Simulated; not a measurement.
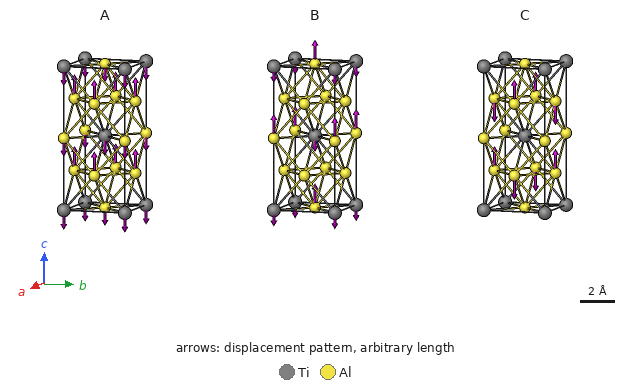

Three optical modes of a crystal of TiAl$_{3}$ at the zone centre, in no order. Displacements are drawn as purple arrows; their common scale and sign are arbitrary. Style: ball-and-stick. Shown: the conventional cell (2 times the calculation's cell), slightly off an axis. Lengths and directions refer to the drawn axes.

Computed with DFT PBEsol, scalar-relativistic, plane waves, PAW. Settings: plane-wave cutoff 420 eV; k-point mesh 18 × 18 × 18; occupations gaussian; smearing width 0.15 eV; no spin polarisation.

Rank the modes by frequency, softest first.

B (203 cm⁻¹), C (259 cm⁻¹), A (328 cm⁻¹). B, A₂u: The Al (4d) atoms hardly move; the Al (2b) sublattice moves against the Ti sublattice, along c; the kinetic energy is shared as Al 65 %, Ti 35 %. C, B₁g: The Ti and Al (2b) atoms stay at rest; all motion is along c; atoms of one kind move against one another, with no net shift of their sublattice. A, A₂u: The Al (4d) sublattice moves against the Ti and Al (2b) sublattices, along c; the kinetic energy is shared as Al 73 %, Ti 27 %. The crystal is metallic in this run.

The PBEsol phonon run behind this took 6.7 min of wall time on 2 threads of Intel Xeon at 2.5 GHz (Skylake/Cascade Lake), with a peak memory of 1.9 GiB. Command: `dft run input.yaml --threads 2 --pin off --max-ram 5120MiB --backend cpu --events-out ev --progress --plain --runs-dir out`. The host was shared, so the time is rough. The program was a development build.
